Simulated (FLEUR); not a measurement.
**BeB$_{2}$: 7 runs along one coordinate**

System: BeB$_{2}$ (P6/mmm, 3 atoms in the cell).
Method: Kohn-Sham DFT of a periodic cell, PBE, all-electron, no spin polarisation (FLEUR MaX-R8.1 (later development tree)).

The 7 runs differ only in the geometry, by an even scaling of the cell at fixed fractional positions. The structure derives from a Materials Project entry.

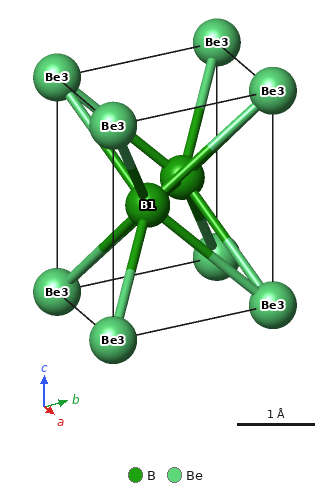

Figure 1. The structure of run 4 (ball-and-stick view of the cell of the calculation, seen slightly off an axis; atoms are numbered from 1 in the order of the input).

**Input of run 4**
```
<?xml version="1.0" encoding="UTF-8" standalone="no"?>
<fleurInput fleurInputVersion="0.39">
   <comment>
      BeB2                                                                                                
   </comment>
   <calculationSetup>
      <cutoffs Kmax="4.86" Gmax="15.1" GmaxXC="15.1" numbands="0"/>
      <scfLoop itmax="60" minDistance="0.00001" maxIterBroyd="15" imix="Anderson" alpha="0.05" precondParam="0.0" spinf="2.0" sdNocoIR="T"/>
      <coreElectrons ctail="T" frcor="F" kcrel="0" coretail_lmax="0"/>
      <xcFunctional name="pbe" relativisticCorrections="F"/>
      <magnetism jspins="1"/>
      <soc l_soc="F" theta="0.0" phi="0.0" spav="F"/>
      <expertModes spex="0" secvar="F"/>
      <geometryOptimization l_f="T" forcealpha="1.0" forcemix="BFGS" epsdisp="0.0005" epsforce="0.0002"/>
      <ldaU l_linMix="F" mixParam="0.05" spinf="1.0"/>
   </calculationSetup>
   <cell>
      <bzIntegration valenceElectrons="10.0" mode="hist" fermiSmearingEnergy="0.00183747">
         <kPointListSelection listName="default-1"/>
         <!-- k-points included here -->
         <xi:include xmlns:xi="http://www.w3.org/2001/XInclude" href="kpts.xml"> </xi:include>
      </bzIntegration>
      <!-- symmetry operations included here -->
      <xi:include xmlns:xi="http://www.w3.org/2001/XInclude" href="sym.xml"> </xi:include>
      <bulkLattice scale="1.0">
         <bravaisMatrix>
            <row-1>    5.5363125767656500     0.0000000000000000     0.0000000000000000</row-1>
            <row-2>   -2.7681562882883388     4.7945873348096155     0.0000000000000000</row-2>
            <row-3>    0.0000000000000000     0.0000000000000000     5.4373751187259405</row-3>
         </bravaisMatrix>
      </bulkLattice>
   </cell>
   <atomSpecies>
      <species name="Boron (B)" element="B" atomicNumber="5">
         <mtSphere radius="1.44" gridPoints="489" logIncrement="0.021"/>
         <atomicCutoffs lmax="8" lnonsphr="6"/>
         <electronConfig flipSpins="F">
            <coreConfig>(1s1/2)</coreConfig>
            <valenceConfig>(2s1/2) (2p1/2) (2p3/2)</valenceConfig>
            <stateOccupation state="(2p1/2)" spinUp="0.166667" spinDown="0.166667"/>
            <stateOccupation state="(2p3/2)" spinUp="0.333333" spinDown="0.333333"/>
         </electronConfig>
         <energyParameters s="2" p="2" d="3" f="4"/>
         <lo type="SCLO" l="0" n="2" eDeriv="2"/>
         <lo type="SCLO" l="1" n="2" eDeriv="2"/>
         <lo type="SCLO" l="2" n="3" eDeriv="2"/>
      </species>
      <species name="Beryllium (Be)" element="Be" atomicNumber="4">
         <mtSphere radius="2.33" gridPoints="797" logIncrement="0.013"/>
         <atomicCutoffs lmax="10" lnonsphr="8"/>
         <electronConfig flipSpins="F">
            <coreConfig></coreConfig>
            <valenceConfig>(1s1/2) (2s1/2)</valenceConfig>
         </electronConfig>
         <energyParameters s="2" p="2" d="3" f="4"/>
         <lo type="SCLO" l="0" n="1" eDeriv="0"/>
         <lo type="SCLO" l="1" n="2" eDeriv="2"/>
         <lo type="SCLO" l="2" n="3" eDeriv="2"/>
      </species>
   </atomSpecies>
   <atomGroups>
      <atomGroup species="Boron (B)">
         <relPos label="                   1">-1.000/3.000 1.000/3.000 1.000/2.000</relPos>
         <relPos label="                   2">1.000/3.000 -1.000/3.000 1.000/2.000</relPos>
         <force calculate="T" relaxXYZ="TTT"/>
      </atomGroup>
      <atomGroup species="Beryllium (Be)">
         <relPos label="                   3">.0000000000 .0000000000 .0000000000</relPos>
         <force calculate="T" relaxXYZ="TTT"/>
      </atomGroup>
   </atomGroups>
   <output dos="F" band="F" slice="F">
      <checks vchk="F" cdinf="F"/>
      <bandDOS minEnergy="-.5*Htr" maxEnergy="0.5*Htr" sigma="0.015" storeEVData="T"/>
      <vacuumDOS vacdos="F" integ="F" star="F" nstars="0" locx1="0.0" locy1="0.0" locx2="0.0" locy2="0.0" nstm="0" tworkf="0.0"/>
      <unfoldingBand unfoldBand="F" supercellX="1" supercellY="1" supercellZ="1"/>
      <plotting iplot="0" polar="F">
         <plot TwoD="T" vec1="  1.0  0.0  0.0" vec2="  0.0  1.0  0.0" vec3="  0.0  0.0  1.0" zero="  0.0  0.0  0.0" file="plot"/>
      </plotting>
      <chargeDensitySlicing numkpt="0" minEigenval="0.0" maxEigenval="0.0" nnne="0" pallst="F"/>
      <specialOutput eonly="F"/>
      <moessbauerParams electricFieldGradient="T" isomerShift="T" coreHyperfine="T" valenceHyperfine="T"/>
      <magneticCircularDichroism mcd="F" energyLo="-10.0" energyUp="0.0"/>
   </output>
  <!-- We include the file relax.xml here to enable relaxations (see documentation) -->
  <xi:include xmlns:xi="http://www.w3.org/2001/XInclude" href="relax.xml"> <xi:fallback/> </xi:include>
</fleurInput>
```

Command:
```bash
inpgen -f crystal.txt -profile fastHighL; fleur_MPI
```

Run 2 has the same physical settings and fractional positions; its lattice vectors (Å) are:
```
   2.890095    0.000000    0.000000
  -1.445048    2.502896    0.000000
   0.000000    0.000000    2.838447
```

**Results, with one run withheld**

| run | volume per atom (Å³) | free energy per atom, from the lowest run given (meV) |
| --- | --- | --- |
| 1 | 6.701 | 17.04 |
| 2 | 6.844 | ? |
| 3 | 6.987 | 1.62 |
| 4 | 7.129 | 0.00 |
| 5 | 7.272 | 1.95 |
| 6 | 7.414 | 7.20 |
| 7 | 7.557 | 15.45 |

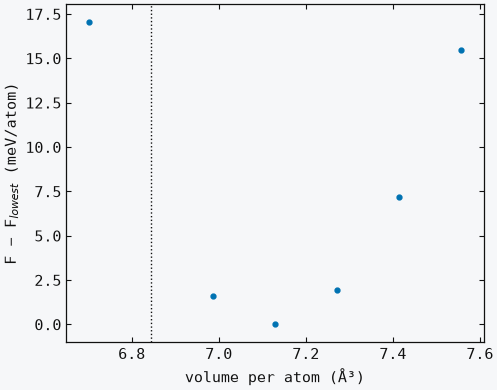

Figure 2. Free energy per atom of the runs given; the dotted line marks run 2.

Fit the runs given and predict run 2.

A cubic polynomial in V^(−2/3) (the Birch–Murnaghan form), fitted to the 6 runs given, misses them by at most 0.02 meV per atom. With x = V^(−2/3) − 0.26901 Å⁻², it reads F = 0.18358 − 325.85 x + 1.3903e+05 x² − 1.4855e+05 x³ (meV per atom). At run 2 it gives 7.17 meV per atom, and the run itself gives 7.18. The fit has its minimum at 7.120 Å³ per atom, where V d²F/dV² gives 202 GPa. Cell shape and fractional positions are held, so this is the stiffness under even scaling; the relaxed bulk modulus wasn't computed.

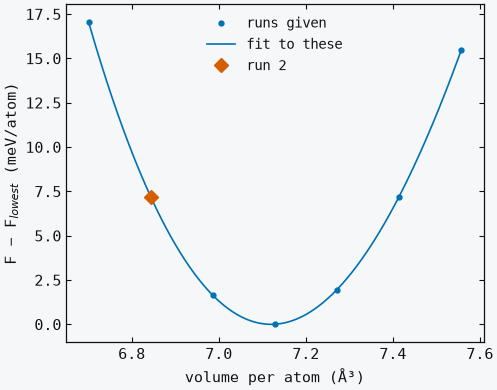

Figure 3. The fit and the withheld run.

**End of the output (run 2)**
```
[...]

 Iteration:     7   Distance:       0.10219463 me/bohr^3
Nuclear radius smaller than smallest radial mesh point for atom type 2 -- skipping its core isomer shift
Nuclear radius smaller than smallest radial mesh point for atom type 2 -- skipping its isomer shift

 Iteration:     8   Distance:       0.06593937 me/bohr^3
Nuclear radius smaller than smallest radial mesh point for atom type 2 -- skipping its core isomer shift
Nuclear radius smaller than smallest radial mesh point for atom type 2 -- skipping its isomer shift

 Iteration:     9   Distance:       0.00312553 me/bohr^3
Nuclear radius smaller than smallest radial mesh point for atom type 2 -- skipping its core isomer shift
Nuclear radius smaller than smallest radial mesh point for atom type 2 -- skipping its isomer shift

 Iteration:    10   Distance:       0.00266500 me/bohr^3
Nuclear radius smaller than smallest radial mesh point for atom type 2 -- skipping its core isomer shift
Nuclear radius smaller than smallest radial mesh point for atom type 2 -- skipping its isomer shift

 Iteration:    11   Distance:       0.00010702 me/bohr^3
Nuclear radius smaller than smallest radial mesh point for atom type 2 -- skipping its core isomer shift
Nuclear radius smaller than smallest radial mesh point for atom type 2 -- skipping its isomer shift

 Iteration:    12   Distance:       0.00008774 me/bohr^3
Nuclear radius smaller than smallest radial mesh point for atom type 2 -- skipping its core isomer shift
Nuclear radius smaller than smallest radial mesh point for atom type 2 -- skipping its isomer shift

 Iteration:    13   Distance:       0.00001751 me/bohr^3
Nuclear radius smaller than smallest radial mesh point for atom type 2 -- skipping its core isomer shift
Nuclear radius smaller than smallest radial mesh point for atom type 2 -- skipping its isomer shift

 Iteration:    14   Distance:       0.00000177 me/bohr^3

 ********************************************************************
 Run finished successfully
 Stop message:
   all done
 ********************************************************************
```

Wall time of the runs with 3 atoms in the input: PBE equation of state (6 runs), 33 to 39 s each; PBE single point, 61 s. They ran on one thread of Arm Neoverse V1. The times give a sense of scale, and aren't a controlled comparison. The hosts were shared with other jobs.
